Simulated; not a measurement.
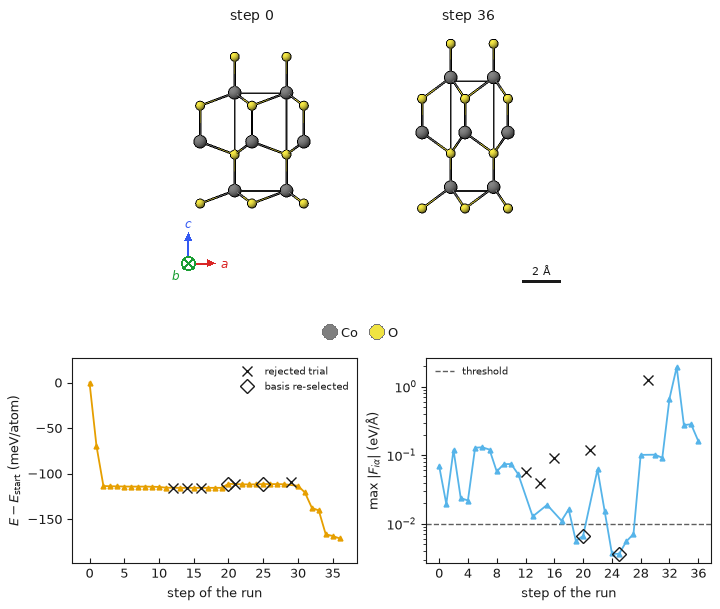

First and last geometry of a relaxation of a crystal of CoO (set up in P3m1), with the history of the run. Style: ball-and-stick. Shown: the cell of the calculation, along the b axis.

Case: relaxed functional: LDA.

Method: DFT LDA, scalar-relativistic, plane waves, PAW.

Input
```yaml
crystal:
  lattice:
    - [3.1976457435, 0.0, 0.0]
    - [-1.5988228718, 2.7692424462, 0.0]
    - [0.0, 0.0, 5.22870971]
  atoms:
    - { symbol: Co, position: [0.0, 0.0, 0.00347414], spin: -2.57 }
    - { symbol: Co, position: [0.3333333333, 0.6666666667, 0.50336241], spin: 2.57 }
    - { symbol: O, position: [0.0, 0.0, 0.37160885], spin: 0.14 }
    - { symbol: O, position: [0.3333333333, 0.6666666667, 0.8715556], spin: -0.14 }
basis:
  ecutwfc: 420
kpoints:
  mp_grid: { grid: [12, 12, 6] }
hamiltonian:
  xc: lda
scf:
  occupations: { method: gaussian, width: 0.02 }
output:
  forces: true
  stress: true
  eigenvalues: true
  populations: true
magnetization:
  spin_polarized: true
relax:
  adjacent_minimum: "off"
  f_tol: 0.01
  max_steps: 60
  cell: { stress_tol: 0.05 }
```

Run as
```bash
dft run input.yaml --threads 1 --pin off --max-ram 2560MiB --backend cpu --events-out ev --progress --plain --runs-dir out
```

### Did the run converge, and what did it change?

The run was cut off at its time limit before the relaxation converged, so the last structure is only a point on the way. The largest moves relative to the cell, 0.18 Å, are those of Co1 and O4. O4 goes along −c. By element the largest moves are O 0.18 Å, Co 0.18 Å. The drawn cell changes as follows: a = b 3.198 → 2.649 Å (−17.2 %), c 5.229 → 5.861 Å (+12.1 %); the volume changes by −23.1 %. Some distances before and after: Co2–O4 1.925 → 1.805 Å, Co1–O3 1.925 → 1.805 Å, Co2–O3 1.971 → 1.892 Å, Co1–O4 1.971 → 1.906 Å. Among the angles between lasting bonds that change: O4–Co1–O4 108.4° → 88.0°, Co1–O4–Co1 108.4° → 88.0°, Co2–O3–Co2 108.5° → 88.9°. Within 0.06 Å the space group is P6_3mc at the start and P6_3mc at the end; at a tighter tolerance it can be lower. Over 29 accepted moves (36 points after the start) the energy falls by 171 meV per atom. Largest force component: 0.07 eV/Å at the start, 0.16 eV/Å at the end. The pressure goes from −17.99 to 1.18 GPa. The line search rejected the trial steps at points 12, 14, 16, 21, 29 of the run, counted from 0. The SCF was repeated twice at an unchanged geometry on a basis and grid sized afresh for the cell, which shifted the energy by 4.4 meV per atom at most. The program noted that the starting moments weren't kept.

```json
{"step": "0", "E − E(0), meV/atom": "0.00", "largest force component, eV/Å": "0.0700", "pressure, GPa": "-17.99", "volume, Å³/atom": "11.575", "note": ""}
{"step": "1", "E − E(0), meV/atom": "-69.57", "largest force component, eV/Å": "0.0195", "pressure, GPa": "-11.60", "volume, Å³/atom": "10.890", "note": ""}
{"step": "2", "E − E(0), meV/atom": "-113.51", "largest force component, eV/Å": "0.1195", "pressure, GPa": "1.82", "volume, Å³/atom": "9.823", "note": ""}
{"step": "3", "E − E(0), meV/atom": "-113.80", "largest force component, eV/Å": "0.0238", "pressure, GPa": "-0.23", "volume, Å³/atom": "9.924", "note": ""}
{"step": "4", "E − E(0), meV/atom": "-113.91", "largest force component, eV/Å": "0.0219", "pressure, GPa": "-0.05", "volume, Å³/atom": "9.909", "note": ""}
{"step": "5", "E − E(0), meV/atom": "-114.08", "largest force component, eV/Å": "0.1285", "pressure, GPa": "0.15", "volume, Å³/atom": "9.903", "note": ""}
{"step": "6", "E − E(0), meV/atom": "-114.16", "largest force component, eV/Å": "0.1308", "pressure, GPa": "0.35", "volume, Å³/atom": "9.893", "note": ""}
{"step": "7", "E − E(0), meV/atom": "-114.20", "largest force component, eV/Å": "0.1207", "pressure, GPa": "0.32", "volume, Å³/atom": "9.899", "note": ""}
{"step": "8", "E − E(0), meV/atom": "-114.13", "largest force component, eV/Å": "0.0581", "pressure, GPa": "-0.22", "volume, Å³/atom": "9.958", "note": ""}
{"step": "9", "E − E(0), meV/atom": "-114.32", "largest force component, eV/Å": "0.0741", "pressure, GPa": "-0.06", "volume, Å³/atom": "9.943", "note": ""}
{"step": "10", "E − E(0), meV/atom": "-114.54", "largest force component, eV/Å": "0.0745", "pressure, GPa": "0.08", "volume, Å³/atom": "9.931", "note": ""}
{"step": "11", "E − E(0), meV/atom": "-115.35", "largest force component, eV/Å": "0.0526", "pressure, GPa": "-0.47", "volume, Å³/atom": "9.910", "note": ""}
{"step": "13", "E − E(0), meV/atom": "-115.56", "largest force component, eV/Å": "0.0128", "pressure, GPa": "0.06", "volume, Å³/atom": "9.882", "note": ""}
{"step": "14", "E − E(0), meV/atom": "-115.43", "largest force component, eV/Å": "0.0392", "pressure, GPa": "-0.15", "volume, Å³/atom": "9.897", "note": "rejected"}
{"step": "15", "E − E(0), meV/atom": "-115.56", "largest force component, eV/Å": "0.0189", "pressure, GPa": "-0.03", "volume, Å³/atom": "9.885", "note": ""}
{"step": "17", "E − E(0), meV/atom": "-115.56", "largest force component, eV/Å": "0.0111", "pressure, GPa": "-0.01", "volume, Å³/atom": "9.889", "note": ""}
{"step": "18", "E − E(0), meV/atom": "-115.53", "largest force component, eV/Å": "0.0163", "pressure, GPa": "-0.03", "volume, Å³/atom": "9.893", "note": ""}
{"step": "20", "E − E(0), meV/atom": "-111.10", "largest force component, eV/Å": "0.0067", "pressure, GPa": "-0.74", "volume, Å³/atom": "9.897", "note": "same geometry, new basis"}
{"step": "21", "E − E(0), meV/atom": "-111.72", "largest force component, eV/Å": "0.1193", "pressure, GPa": "1.77", "volume, Å³/atom": "9.727", "note": "rejected"}
{"step": "22", "E − E(0), meV/atom": "-111.69", "largest force component, eV/Å": "0.0620", "pressure, GPa": "0.17", "volume, Å³/atom": "9.826", "note": ""}
{"step": "24", "E − E(0), meV/atom": "-111.74", "largest force component, eV/Å": "0.0037", "pressure, GPa": "0.00", "volume, Å³/atom": "9.831", "note": ""}
{"step": "25", "E − E(0), meV/atom": "-111.35", "largest force component, eV/Å": "0.0036", "pressure, GPa": "-0.05", "volume, Å³/atom": "9.831", "note": "same geometry, new basis"}
{"step": "26", "E − E(0), meV/atom": "-111.42", "largest force component, eV/Å": "0.0055", "pressure, GPa": "0.01", "volume, Å³/atom": "9.821", "note": ""}
{"step": "28", "E − E(0), meV/atom": "-111.64", "largest force component, eV/Å": "0.1012", "pressure, GPa": "0.19", "volume, Å³/atom": "9.810", "note": ""}
{"step": "29", "E − E(0), meV/atom": "-108.58", "largest force component, eV/Å": "1.2453", "pressure, GPa": "-1.37", "volume, Å³/atom": "9.636", "note": "rejected"}
{"step": "31", "E − E(0), meV/atom": "-120.64", "largest force component, eV/Å": "0.0917", "pressure, GPa": "0.76", "volume, Å³/atom": "9.568", "note": ""}
{"step": "32", "E − E(0), meV/atom": "-137.45", "largest force component, eV/Å": "0.6692", "pressure, GPa": "-1.76", "volume, Å³/atom": "9.489", "note": ""}
{"step": "33", "E − E(0), meV/atom": "-140.44", "largest force component, eV/Å": "1.9271", "pressure, GPa": "-1.11", "volume, Å³/atom": "9.006", "note": ""}
{"step": "35", "E − E(0), meV/atom": "-168.44", "largest force component, eV/Å": "0.2829", "pressure, GPa": "-3.45", "volume, Å³/atom": "9.125", "note": ""}
{"step": "36", "E − E(0), meV/atom": "-171.10", "largest force component, eV/Å": "0.1612", "pressure, GPa": "1.18", "volume, Å³/atom": "8.904", "note": ""}
```

Cost: the LDA cell relaxation behind this (4 atoms in its input) was stopped at its time limit after 17 min of wall time on one thread of Intel Xeon Platinum 8488C (Sapphire Rapids), with a peak memory of 0.56 GiB. The host was shared, and the program was a development build.
